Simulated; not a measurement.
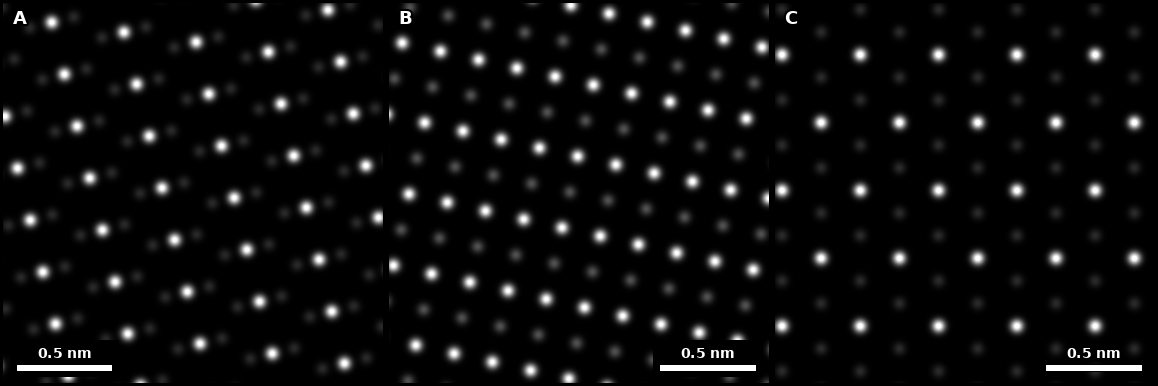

Three views of ErCuSi (P6_3/mmc, No. 194) along different zone axes. Simulated incoherent Z contrast: every atom adds Z^1.7 spread by a probe of 0.55 Å full width; channelling and multiple scattering are left out. Model: coordinates from a relaxation with DFT, PAW plane waves, pbe.

```cif
data_structure
_symmetry_space_group_name_H-M 'P6_3/mmc'
_symmetry_Int_Tables_number 194
_cell_length_a 4.1221
_cell_length_b 4.1221
_cell_length_c 7.6929
_cell_angle_alpha 90.000
_cell_angle_beta 90.000
_cell_angle_gamma 120.000
_cell_volume 113.20
loop_
_atom_site_label
_atom_site_type_symbol
_atom_site_symmetry_multiplicity
_atom_site_Wyckoff_symbol
_atom_site_fract_x
_atom_site_fract_y
_atom_site_fract_z
_atom_site_occupancy
Si1 Si 2 d 0.33333 0.66667 0.75000 1
Cu1 Cu 2 c 0.33333 0.66667 0.25000 1
Er1 Er 2 a 0.00000 0.00000 0.00000 1
```

Question: Match the panels to the zone axes [001], [201] and [210].

Answer: A is [201]: projected cell 2.81 × 3.84 Å, 111°, plane group c2mm. B is [210]: projected cell 2.06 × 3.85 Å, 90°, plane group p2mm. C is [001]: projected cell 4.12 × 4.12 Å, 120°, plane group p6mm.

Cost: the run behind this (6 atoms in its input) took 4.6 min on 2 threads (processor not recorded). Command: `dft run input.yaml --threads 2 --pin off --max-ram 4096MiB --backend cpu --events-out ev --progress --plain --runs-dir out`. The program was a development build.
